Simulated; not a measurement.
# SnS (F-43m): further runs, part 2 of 2

Earlier steps stand in the parts before.

### 3 Band structure, HF

input

```
crystal:
  lattice:
    - [0.0, 3.265142, 3.265142]
    - [3.265142, 0.0, 3.265142]
    - [3.265142, 3.265142, 0.0]
  atoms:
    - { symbol: Sn, position: [0.0, 0.0, 0.0] }
    - { symbol: S, position: [0.25, 0.25, 0.25] }
hamiltonian:
  xc: hf
  pseudopotentials: { kind: paw }
kpoints:
  mp_grid: { grid: [4, 4, 4] }
  band_path:
    path:
      - [[0.0, 0.0, 0.0], [0.5, 0.0, 0.5], [0.5, 0.25, 0.75], [0.375, 0.375, 0.75], [0.0, 0.0, 0.0], [0.5, 0.5, 0.5], [0.625, 0.25, 0.625], [0.5, 0.25, 0.75], [0.5, 0.5, 0.5], [0.375, 0.375, 0.75]]
      - [[0.625, 0.25, 0.625], [0.5, 0.0, 0.5]]
    npoints: 4
scf:
  occupations: { method: fermi_dirac, width: 0.05 }
  n_extra_bands: 6
output:
  forces: true
  stress: true
  eigenvalues: true
  fatbands: false
```

Potentials or basis: built-in PAW.

The log of the run:

```text
Warning: output.stress: scf.convergence.dr2_threshold = 1e-7 eV (the SCF's general default) is looser than the 2e-10 eV advised for a printed stress (1e-10 eV for each atom of the cell: 2). What an SCF threshold leaves in a stress goes as its square root, and in the free energy as the threshold itself, and one threshold admits the most on a small cell: of the crystals measured, under no hybrid functional and no lock of the moments, on runs that ended without the residual-converged pass, on stresses that held no estimate of that error, the worst erred by over 100 MPa in a component at 1e-7 eV an atom and by under 5 at 1e-10. Set scf.convergence.dr2_threshold to 2e-10 eV or tighter. The threshold is an SCF's pass mark: one that does not reach it within its budget of iterations ends unconverged, or closes short of it on a stop that the run arms, and scf.convergence.dr2_threshold's page says what that costs each kind of run
Warning: output.stress: scf.exx.energy_threshold = 1e-6 eV is looser than the 2e-8 eV advised for a stress under a hybrid functional (1e-8 eV for each atom of the cell: 2). Every SCF of the exchange loop can meet its threshold on dr2 while the loop round them stops early: no threshold on dr2 bounds what that leaves in the stress. Set scf.exx.energy_threshold to 2e-8 eV or tighter. The threshold is the loop's pass mark: a loop that does not reach it within its budget of cycles ends unconverged, and scf.exx.energy_threshold's page has the law
scf.n_extra_bands = 6 over 10 filled bands (N_el = 20.0): the run solves 16 bands
GPUs: using 1 of 1 available (devices: 1).
Engine: dft, x86_64-unknown-linux-gnu
Pseudopotentials: kind: paw
[... 139 lines left out ...]
       -0.000000       0.000000       3.278137
  P = ⅓ Tr σ = 3.2781 GPa (32.781 kbar)
--- Band table (eV; the first three rows and the last of 8) ---
  k-point 0: bands = ["-26.8537", "-26.8537", "-26.8537", "-26.8152", "-26.8152", "-15.5107", "-2.8642", "-0.3958", "-0.3958", "-0.3958", "10.6698", "10.6698", "10.6698", "14.1316", "17.5674", "17.5674"]
  k-point 1: bands = ["-26.8549", "-26.8505", "-26.8505", "-26.8156", "-26.8156", "-15.1813", "-5.0300", "-0.7323", "-0.7323", "0.8903", "10.6222", "11.2285", "11.2285", "15.7703", "16.4831", "16.4831"]
  k-point 2: bands = ["-26.8566", "-26.8477", "-26.8477", "-26.8156", "-26.8156", "-14.7911", "-6.4449", "-1.0233", "-1.0233", "1.0259", "11.4696", "11.4696", "12.1781", "15.6754", "17.6827", "18.0566"]
  k-point 7: bands = ["-26.8610", "-26.8449", "-26.8410", "-26.8182", "-26.8147", "-14.5297", "-6.7150", "-2.3952", "-2.1287", "3.6171", "10.7123", "10.9044", "13.5537", "14.7620", "18.1032", "18.7375"]
```

bands.tsv:

```text
[... 58 lines left out ...]
5.836127	-32.877563	-32.858715	-32.858388	-32.834262	-32.830110	-20.570801	-12.715375	-8.533969	-7.662290	-2.886917	3.686134	6.854064	7.325139	8.292821	11.687250	12.424247
5.921171	-32.878755	-32.857925	-32.857619	-32.834990	-32.829615	-20.556172	-12.757069	-8.383250	-7.773323	-2.911454	3.153117	7.311479	7.673947	8.333512	12.149310	12.271480
6.006214	-32.879812	-32.857241	-32.857059	-32.835559	-32.829211	-20.551228	-12.784710	-8.182349	-7.857269	-3.024218	2.720248	7.726459	7.971453	8.481441	11.868904	12.857901
6.091258	-32.880543	-32.856771	-32.856719	-32.835914	-32.828949	-20.550697	-12.801328	-8.001772	-7.909637	-3.163917	2.452459	8.077520	8.176330	8.577680	11.667908	13.390951
6.176302	-32.880805	-32.856606	-32.856606	-32.836034	-32.828858	-20.550952	-12.806985	-7.927440	-7.927440	-3.228593	2.364012	8.250062	8.250062	8.575572	11.597975	13.730388
```

It took 54 s on 1 × NVIDIA H100 80GB HBM3 with 2 threads of AMD EPYC 7R13 (Zen 3), shared host; peak memory 1.8 GiB.

Results:

* Free energy: -6852.5681 eV
* Pressure: 3.3 GPa
* Band gap on the k mesh: 4.76 eV, indirect (least direct gap 5.59 eV)
* Band gap along the path: 4.76 eV, indirect (least direct gap 5.59 eV)

Levels at the corners of the path, in eV from the valence-band top:
```csv
point,band 7,band 8,band 9,band 10,band 11,band 12,band 13,band 14
Γ,-6.48,-4.01,-4.01,-4.01,7.05,7.05,7.05,10.51
X,-10.41,-5.53,-5.53,-0.83,4.76,10.65,10.65,10.97
W,-10.33,-6.01,-5.75,0.00,7.10,7.29,9.94,11.14
K,-10.32,-6.14,-5.26,-0.49,6.08,9.25,9.72,10.69
Γ,-6.48,-4.01,-4.01,-4.01,7.05,7.05,7.05,10.51
L,-10.06,-4.64,-4.64,-2.59,7.85,7.85,8.56,12.06
U,-10.32,-6.14,-5.26,-0.49,6.08,9.25,9.72,10.69
W,-10.33,-6.01,-5.75,0.00,7.10,7.29,9.94,11.14
L,-10.06,-4.64,-4.64,-2.59,7.85,7.85,8.56,12.06
K,-10.32,-6.14,-5.26,-0.49,6.08,9.25,9.72,10.69
U,-10.32,-6.14,-5.26,-0.49,6.08,9.25,9.72,10.69
X,-10.41,-5.53,-5.53,-0.83,4.76,10.65,10.65,10.97
```

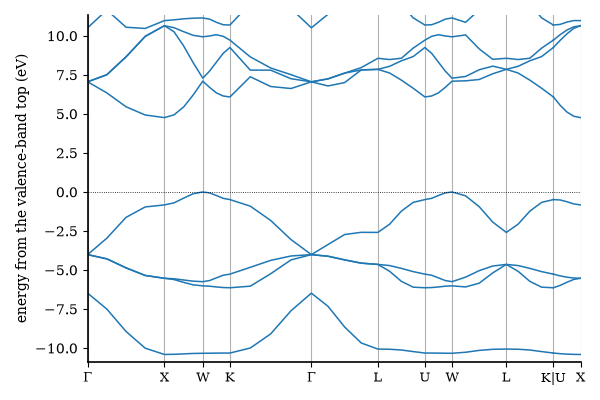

Bands along the path. Deeper bands lie below the picture.

Caveat: spin-orbit coupling is left out, which moves the levels of the heavy elements; the PAW data sets come from PBE, with cores solved anew for the run's functional, which leaves a small shift of forces and pressure; the thresholds are loose for stress.
